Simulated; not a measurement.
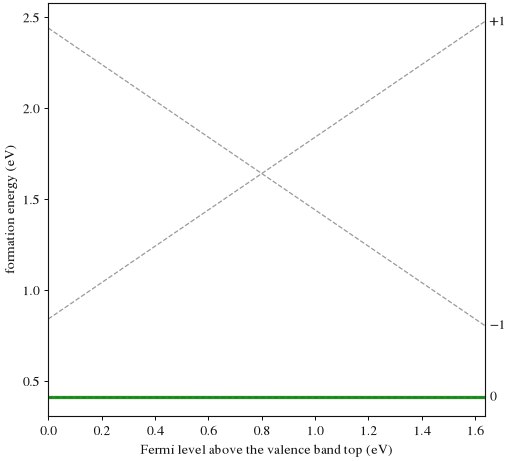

**Figure.** Formation energy of each charge state against the Fermi level for substitution (removed S, added Se) in WS₂. The thick line follows the lowest charge state; the axis spans the host's computed gap.

Of the charges run, 0 is the lowest at every Fermi level in the gap, so no transition level between them lies inside it. Of the charges run, the lowest is 0 at the valence band top, 0 at mid-gap and 0 at the conduction band bottom, 1.64 eV higher. With the Fermi level at mid-gap the formation energy is 0.4 eV against the elements' standard states.

Computed with an electronic-structure code: charge states of a point defect in a periodic supercell, each relaxed, energies over the elements' standard states with the Fermi level at the host's valence band top, point-charge and potential alignment terms added, no band filling term, levels over that top; plane waves with PAW datasets; energies extrapolated to zero smearing. Level: PBE, allowed.

| setting | value |
| --- | --- |
| host atoms in supercell | 39 |
| wave cutoff | 420 eV |
| k mesh | 2×2×2 |
| occupations | Gaussian |
| smearing width | 0.01 eV |
| k shift | (0.5, 0.5, 0.5) (mesh steps) |
| start displacement | 0.05 Å |
| defect kind | substitution |
| removed element | S |
| added element | Se |
| defect place | (0.4041, 0.4041, 0.4041) (fraction of the host cell vector) |
| host gap | 1.635 eV |
| static dielectric xx yy zz | (11.59, 11.59, 3.21) |

Structure:
```yaml
crystal:
  lattice:
    - [1.59390, 0.92020, 7.47440]
    - [-1.59390, 0.92020, 7.47440]
    - [0.00000, -1.84040, 7.47440]
  atoms:
    - { symbol: W, position: [0.00070, 0.00070, 0.00070] }
    - { symbol: S, position: [0.40410, 0.40410, 0.40410] }
    - { symbol: S, position: [0.26390, 0.26390, 0.26390] }
```

Keep in mind: charged cell in a neutralising background; coarse k mesh; fractional moment from partly filled bands; narrow smearing for a metal; potential alignment in doubt; random start near the defect, other minima possible; small supercell; starting moments lost.

Wall time of the runs with 39 atoms in the input: PBE single point, 8.5 s on 4 threads of Intel Xeon 6975P-C (Granite Rapids); PBE relaxation (3 runs), 2.9 to 14 min each on 4 threads of Arm Neoverse V2. Launch command: `dft run input.yaml --threads 4 --pin off --max-ram 10240MiB --backend cpu --events-out ev --progress --plain --runs-dir out`. Each time covers all that its run computed. The machines were shared, and the program was a development build.
